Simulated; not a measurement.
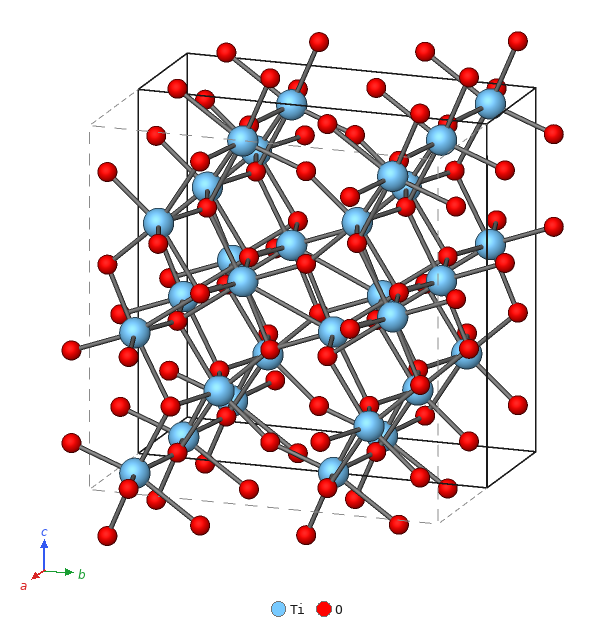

The figure gives a ball-and-stick picture of the atoms, viewed slightly off an axis. Shown are 2×1×1 repeats of the conventional unit cell, one of them outlined in solid lines. A few atoms beyond the faces are included.

Explain the picture.

Formula: Ti3O5. The symmetry is that of Cmcm (No. 63), on a base-centred orthorhombic lattice. Counting shared atoms by their share gives 12 Ti, 20 O, or 32 atoms. Ti takes two kinds of site: 8f with six O and one Ti; 4c with six O. O takes three kinds of site: 8f with four Ti; 8f with three Ti; 4c with four Ti. Some metal-metal contacts may not be counted. The bonds build a three-dimensional framework.

It goes back to a structure as deposited in the Crystallography Open Database. What is shown is the relaxed result from DFT PBE, scalar-relativistic, plane waves, PAW.

Time and hardware: the PBE cell relaxation behind this (16 atoms in its input) took 5.7 min of wall time on 4 threads of Arm Neoverse V1, with a peak memory of 2.2 GiB. The host was shared, and the program was a development build.
